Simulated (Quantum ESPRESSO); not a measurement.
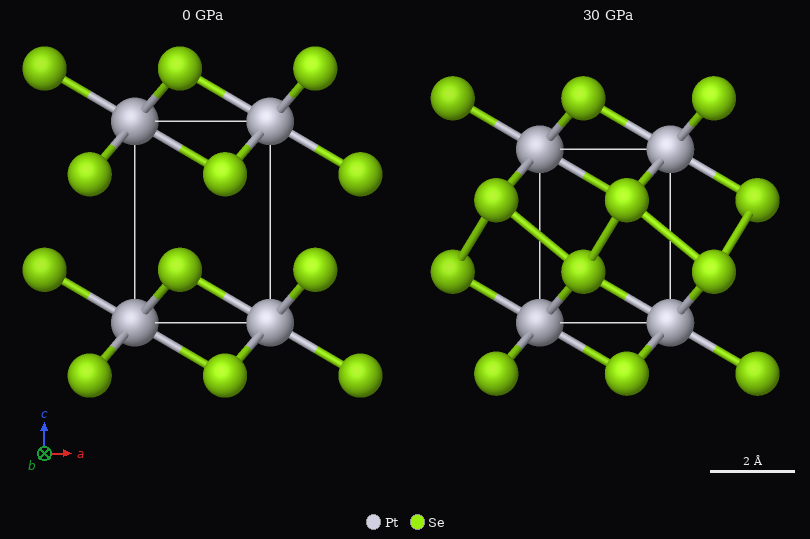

Solid PtSe₂ (set up in P-3m1), relaxed (cell and atoms) at several target pressures. The picture shows the first and the last member. A ball-and-stick model of the cell of the calculation, seen along the b axis.

Computed with Quantum ESPRESSO 7.5: PBEsol, GBRV 1.5 PBEsol. Set-up: plane-wave cutoff 707.5 eV; k-point mesh 8 × 8 × 5; occupations fermi-dirac; smearing width 0.05 eV; no spin polarisation.

| pressure (GPa) | volume (Å³/atom) | a (Å) | c (Å) |
| --- | --- | --- | --- |
| 0 | 19.710 | 3.757 | 4.838 |
| 2 | 19.114 | 3.746 | 4.719 |
| 5 | 18.489 | 3.730 | 4.604 |
| 10 | ? | ? | ? |
| 20 | 16.603 | 3.662 | 4.289 |
| 30 | 15.805 | 3.624 | 4.168 |

> Estimate the missing row from the others, and compare with the calculation.

Murnaghan's form V = V₀(1 + B′P/B₀)^(−1/B′), with V₀ = 19.710 Å³ from the row at zero pressure, fits the other rows with B₀ = 63.3 GPa and B′ = 6.31 (largest miss 0.037 Å³). At 10 GPa it gives 19.710 × (1 + 6.31 × 10/63.3)^(−1/6.31) = 17.664 Å³ per atom. The calculation gives 17.721 Å³/atom (a = 3.705 Å, c = 4.473 Å). The estimate is 0.057 Å³/atom too low. From the first member to the last: Se–Se 3.158 → 2.708 Å, Pt–Se 2.514 → 2.424 Å.

The whole series:

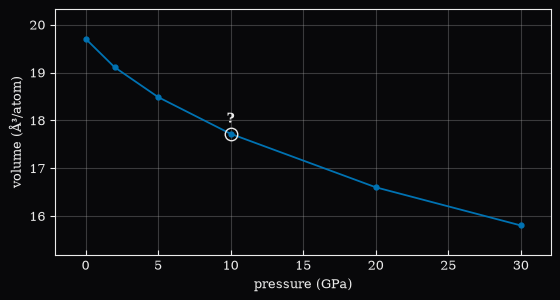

Whether another phase lies lower wasn't checked.

Limits of the set-up: without a dispersion correction the spacing of layers or molecules that only dispersion holds together is unreliable.

Time and hardware: 6 timed runs behind this (PBEsol cell relaxation; inputs of 3 atoms) took 8.8 to 11 min of wall time each (median 9.4 min), on 2 MPI ranks of Intel Xeon at 2.5 GHz (Skylake/Cascade Lake). Launch command: `OMP_NUM_THREADS=1 mpirun -n 2 pw.x -nk 2 -in pw.in > pw.out`. The hosts were shared, so the times are rough.
